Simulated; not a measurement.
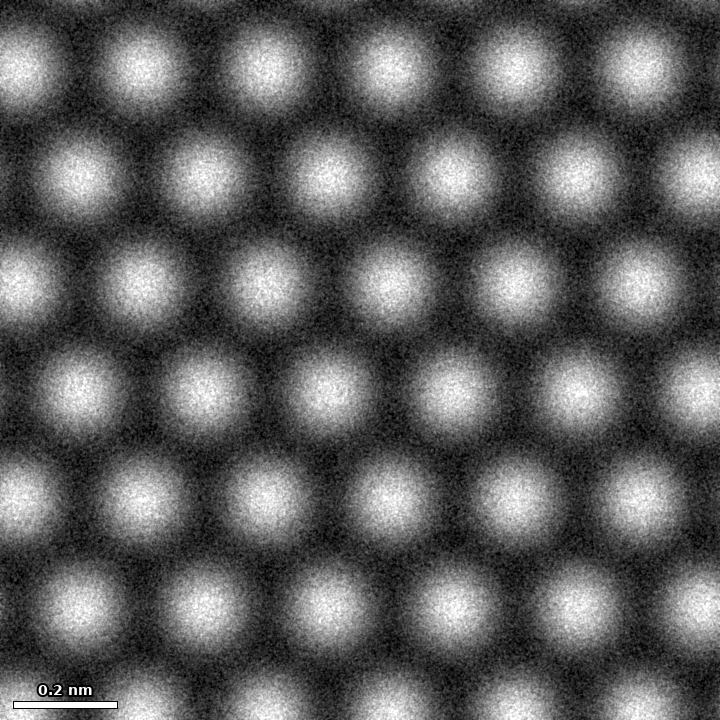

Dark-field STEM-like image of ZnCu (Pm-3m, No. 221) along [111]. Simulated incoherent Z contrast: every atom adds Z^1.7 spread by a probe of 1.27 Å full width; channelling and multiple scattering are left out. The probe carries 25 % of its weight in a tail 2.5 times as wide. The display is stretched by a gamma of 0.8; percentages refer to the linear signal. Shot noise was added. Model: the end point of a relaxation with DFT PBE, scalar-relativistic, plane waves, PAW.

Q: What can be read from this image?

A: The columns repeat on a hexagonal net with a repeat of 2.42 Å (plane group p6mm). All columns are alike (Zn + Cu). The shortest distance between visible columns is 2.42 Å in projection. Along the beam the structure repeats every 5.13 Å (by the cell; the image doesn't show it).

The PBE cell relaxation behind this (2 atoms in its input) needed 63 s of wall time on one thread (processor not recorded). The program was a development build.
